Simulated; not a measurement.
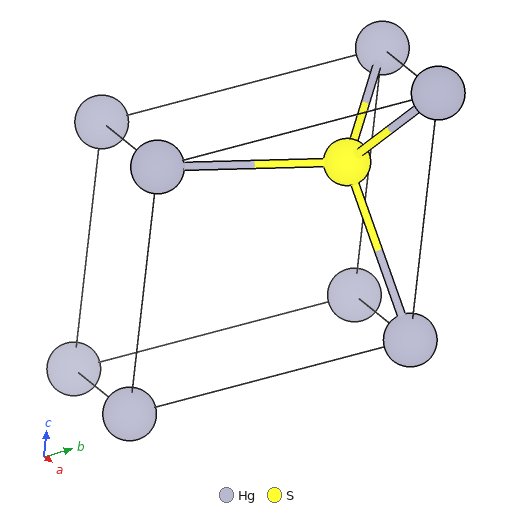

System: a slab cut from HgS (slab content Hg₃S₃), space group F-43m (No. 216). The picture shows the bulk cell.

The given structure:
```xyz
2
Lattice="0.0000 2.9957 2.9957 2.9957 0.0000 2.9957 2.9957 2.9957 0.0000" Properties=species:S:1:pos:R:3 pbc="T T T"
Hg    0.0000    0.0000    0.0000
S     4.4935    4.4935    4.4935
```

How it was computed, with an electronic-structure code: spacing and rumpling of the atomic planes of a slab cut from the relaxed bulk cell along the Miller plane (conventional indices), bottom to top, after all atoms relax, plane waves with PAW datasets, Γ-centred k mesh. Level: PBE, no spin polarisation.

space group in which the indices count 216; Miller index h 1; Miller index k 1; Miller index l 1; top plane Hg; bottom plane S; planes 6; surface cell (1, 1); slab thickness as cut 7.78 Å; vacuum 15 Å; surface area 15.54 Å²; surface a 4.237 Å; surface b 4.237 Å; surface angle 120 °; slab atoms 6; wave cutoff 420 eV; k mesh 9×9×1; occupations Gaussian; smearing width 0.1 eV; boundary dipole corrected.

Describe the result: the spacing change of each pair of planes. The cases: 1–2; 2–3; 3–4; 4–5; 5–6.

The least value, −0.656 Å, is that of 5–6, and the largest, 0.616 Å, that of 4–5.

| pair of planes | spacing change (Å) | spacing to next (Å) | content of the two planes |
| --- | --- | --- | --- |
| 1–2 | −0.422 | 0.442 | S and Hg |
| 2–3 | 0.561 | 3.155 | Hg and S |
| 3–4 | −0.394 | 0.470 | S and Hg |
| 4–5 | 0.616 | 3.210 | Hg and S |
| 5–6 | −0.656 | 0.209 | S and Hg |

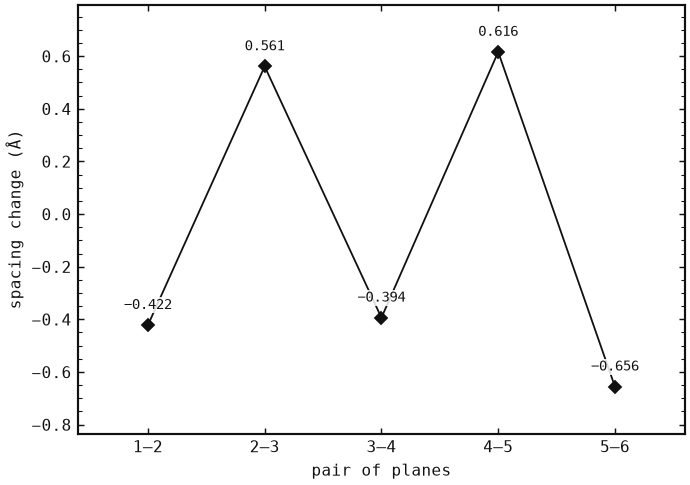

Caveats: k mesh lowers the symmetry in the bulk run; no spin-orbit coupling, which matters for these elements; the slab's middle relaxes too; xc potential rough in thin density.

Wall time of the runs: PBE single point (2 runs, 2 to 6 atoms), 7.4 to 13 s each; PBE cell relaxation (2 atoms), 12 s; PBE relaxation (6 atoms), 62 s. They ran on 2 threads of Arm Neoverse V1. Launch command: `dft run input.yaml --threads 2 --pin off --max-ram 5632MiB --backend cpu --events-out ev --progress --plain --runs-dir out`. Each time covers all that its run computed. The hosts were shared with other jobs. The program was a development build.
